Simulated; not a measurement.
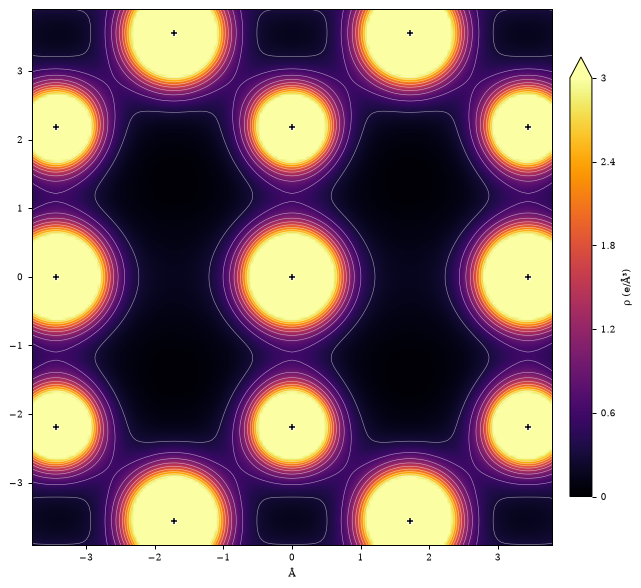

The valence pseudo-density on a plane through atoms (crosses mark nuclei in the plane).

Method: DFT PBE+D3(BJ), scalar-relativistic, plane waves, PAW.

Candidates:
A. LiPb4O8, a = 5.19 Å, b = 5.19 Å, c = 6.88 Å, α = 90.00°, β = 90.00°, γ = 90.00°. Space group P-4; computed without spin polarisation.
B. C, a = 2.46 Å, b = 2.46 Å, c = 3.57 Å, α = 90.00°, β = 90.00°, γ = 120.00°. Space group P6/mmm; a cell that goes back to a database of computed crystals (as listed there, or changed since), not necessarily the ambient phase.
C. PbO2, a = 5.03 Å, b = 5.03 Å, c = 3.44 Å, α = 90.00°, β = 90.00°, γ = 90.00°. Space group P4₂/mnm.

> Which system is this?

Candidate C: PbO2 on the (11̄0) plane of the conventional cell, which holds Pb and O. Pb–O (2.19 Å): ρ is about 0.6 e/Å³ halfway.

Time and hardware: 3 timed runs behind this (PBE+D3(BJ) cell relaxation; inputs of 2 to 13 atoms) took 27 to 66 s of wall time each, on 2 to 4 threads of AMD EPYC 7B13 (Zen 3) or Arm Neoverse V2. The hosts were shared, so the times are rough. The program was a development build.
